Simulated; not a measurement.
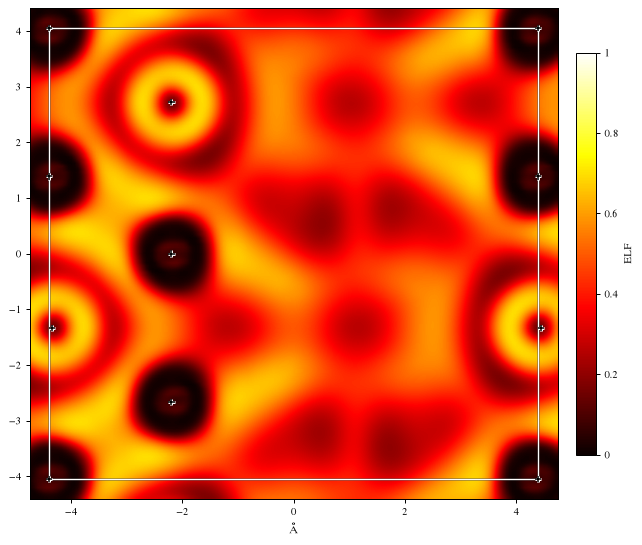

The electron localisation function on a plane through atoms (crosses mark nuclei in the plane).

Method: DFT r2SCAN, scalar-relativistic, plane waves, PAW.

Candidates:
A. Al₂Ru, a = 4.71 Å, b = 8.78 Å, c = 4.63 Å, α = 90.00°, β = 120.54°, γ = 90.00°. Space group C2; a structure from a database of computed crystals, not necessarily the ambient phase; changed on purpose from its base cell (atom 5 (Ru) moved -0.050 A along Cartesian [0 0 1]); not relaxed (largest force 0.8 eV/Å); computed without spin polarisation.
B. SiC, a = 3.08 Å, b = 3.08 Å, c = 5.05 Å, α = 90.00°, β = 90.00°, γ = 120.00°. Space group P6₃mc; a cell that goes back to a database of computed crystals (as listed there, or changed since), not necessarily the ambient phase.

Which candidate gave the map?

Candidate A: Al₂Ru on the (101) plane of the conventional cell, which holds Al and Ru. Al–Ru (2.53 Å): the ELF is about 0.40 at the midpoint. Al–Al (2.60 Å): the ELF peaks at about 0.65 between the atoms.

Wall-clock times: r2SCAN cell relaxation (4 atoms), 29 s on one thread of Intel Xeon Platinum 8375C (Ice Lake); r2SCAN single point (6 atoms), 6.5 min on one thread of Arm Neoverse N1. The times give a sense of scale, and aren't a controlled comparison. The hosts were shared, and the program was a development build.
